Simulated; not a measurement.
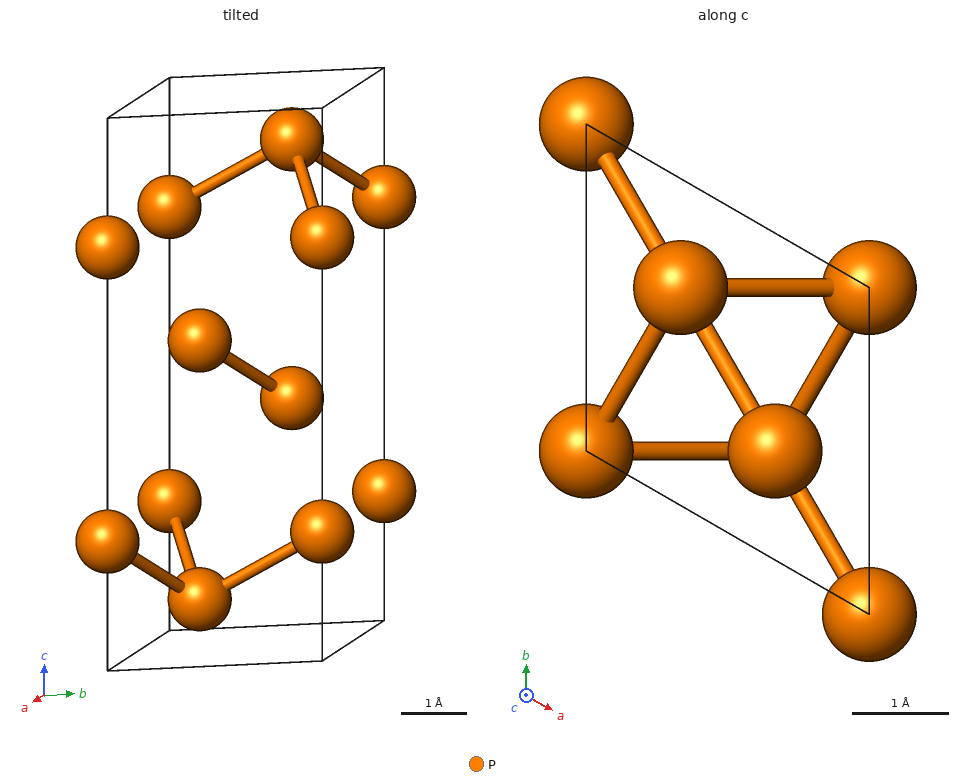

The figure gives a ball-and-stick picture of the atoms, viewed slightly off an axis and along the c axis. One conventional unit cell is framed, with atoms on its boundary repeated.

P, α-arsenic (A7) type, space group R-3m (No. 166), a = 3.427 Å, b = 3.427 Å, c = 8.735 Å, α = 90.00°, β = 90.00°, γ = 120.00°. Origin of the cell: a structure listed in the Materials Project. Earlier steps of the study may have refined or changed the cell and positions. It went into a calculation with the program.

This one geometry was computed with an electronic-structure code (DFT, plane waves, PAW) at three levels of theory: PBE+D3(BJ), r2SCAN and PBEsol.

### Which level gives the highest pressure at this volume, and what does that say about its equilibrium volume?

Highest: r2SCAN (4.0 GPa), which points to the largest equilibrium volume. Lowest, with the smallest volume: PBE+D3(BJ) (0.0 GPa). Levels within 0.5 GPa of each other can't be told apart.

### How does the band gap change with the level of theory?

All levels give a metal.

### Collect the results in a table.

| level | cutoff (eV) | k-mesh of the run's cell | gap (eV) | pressure (GPa) |
| --- | --- | --- | --- | --- |
| PBE+D3(BJ) | 420 | 15×15×15 | metal | 0.0 |
| r2SCAN | 500 | 15×15×15 | metal | 4.0 |
| PBEsol | 420 | 15×15×15 | metal | 1.5 |

Gaps are taken on the k-mesh, the band path or extra points of each run.

Wall-clock times with 2 atoms in the input: PBE+D3(BJ) single point, 36 s; PBEsol single point, 36 s; r2SCAN single point, 58 s. They ran on one thread of Intel Xeon Platinum 8488C (Sapphire Rapids). The times give a sense of scale, and aren't a controlled comparison. The hosts were shared with other jobs. The program was a development build.
